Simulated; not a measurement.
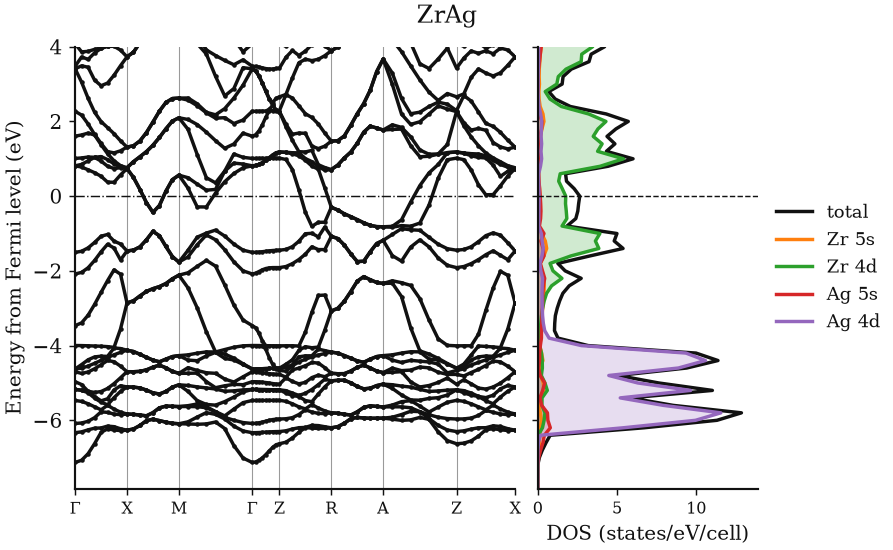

Band structure and density of states of ZrAg, space group P4/nmm (No. 129), 4 atoms in the cell. Level of theory: DFT, PBE, all-electron LAPW, scalar-relativistic, no spin polarisation, 10×10×5 k mesh, Fermi-Dirac smearing of 0.05 eV. Energies are counted from the Fermi level. The path runs straight from each named point to the next. The partial curves are projected on atomic shells.

A metal: 2 bands cross the Fermi level along this path. At R the nearest levels lie 0.30 eV below and 0.71 eV above the Fermi level. The density of states at the Fermi level is about 2.5 per eV and cell (mean within 0.25 eV), or 0.63 per atom. By projected weight, the states within 0.3 eV of the Fermi level are Zr 4d (80 %); the projections cover about 80 % of the total there.

The atoms aren't at rest in this cell (largest force 0.5 eV/Å), so the relaxed material can differ.

The run behind this (4 atoms in its input) took 65 s (wall time) on one thread (processor not recorded). The command was `dft run input.yaml --threads 1 --pin off --max-ram 3072MiB --backend cpu --events-out ev --progress --plain --runs-dir out`. The program was a development build.
